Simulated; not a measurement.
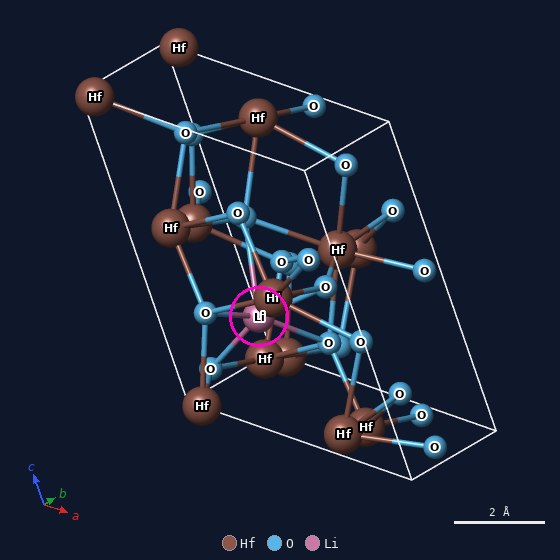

Shown here is a ball-and-stick view of the crystal, taken from a general direction. Lines trace the edges of the supercell. The host is HfO₂, in a cell of 24 sites, and the cell is neutral. A ring marks the defect's site.

Question: What defect is present?

Answer: An interstitial lithium atom. It is bonded to five O at about 1.8 to 2.3 Å. Not all metal-metal contacts are counted.

Theory: DFT PBE, scalar-relativistic, plane waves, PAW. Numerical settings: a kinetic-energy cutoff of 420 eV, k-grid 2×2×2, Gaussian smearing of 0.02 eV, collinear spins.

Question: Does the defective cell carry a moment?

Answer: No net moment.

The atoms were relaxed in the host's cell with DFT PBE, scalar-relativistic, plane waves, PAW.

Cost: the PBE relaxation behind this (25 atoms in its input) took 2.7 min of wall time on 8 threads of Arm Neoverse V2, with a peak memory of 2.1 GiB. The machine was shared, and the program was a development build.
